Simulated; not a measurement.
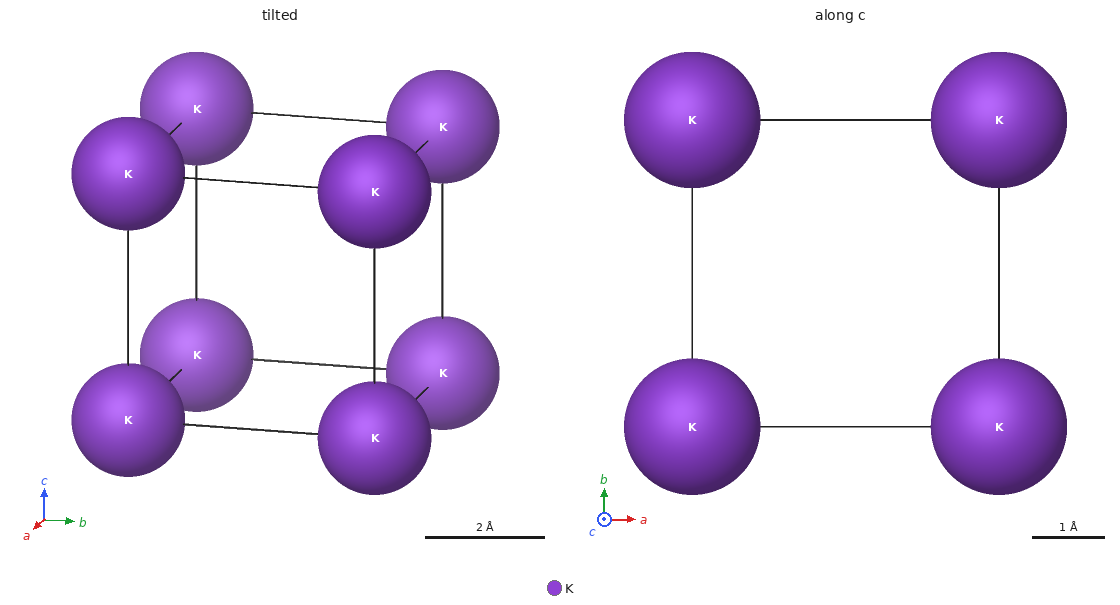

The figure gives a spheres-only picture of the atoms, viewed slightly off an axis and along the c axis. The frame is the conventional unit cell; atoms at its boundary are shown with their periodic copies.

K, simple cubic (α-Po type), space group Pm-3m (No. 221), a = 4.310 Å, b = 4.310 Å, c = 4.310 Å, α = 90.00°, β = 90.00°, γ = 90.00°. Starting structure: a structure listed in the Materials Project. Earlier steps of the study may have refined or changed the cell and positions. The program was used for an electronic-structure calculation on it.

This one geometry was computed with an electronic-structure code (DFT, plane waves, PAW) at three levels of theory: LDA, r2SCAN and PBE.

### How does the band gap change with the level of theory?

All levels give a metal.

### Collect the results in a table.

| level | cutoff (eV) | k-mesh of the run's cell | gap (eV) | pressure (GPa) |
| --- | --- | --- | --- | --- |
| LDA | 420 | 10×10×10 | metal | -0.4 |
| r2SCAN | 500 | 10×10×10 | metal | 0.0 |
| PBE | 420 | 10×10×10 | metal | 0.0 |

Gaps are taken on the k-mesh or band path of each run.

Wall-clock times: LDA single point, 4.6 s; PBE single point, 4.8 s; r2SCAN single point, 8.2 s. They ran on one thread of Intel Xeon 6975P-C (Granite Rapids). This isn't a like-for-like benchmark. The hosts were shared, so the times are rough. The program was a development build.
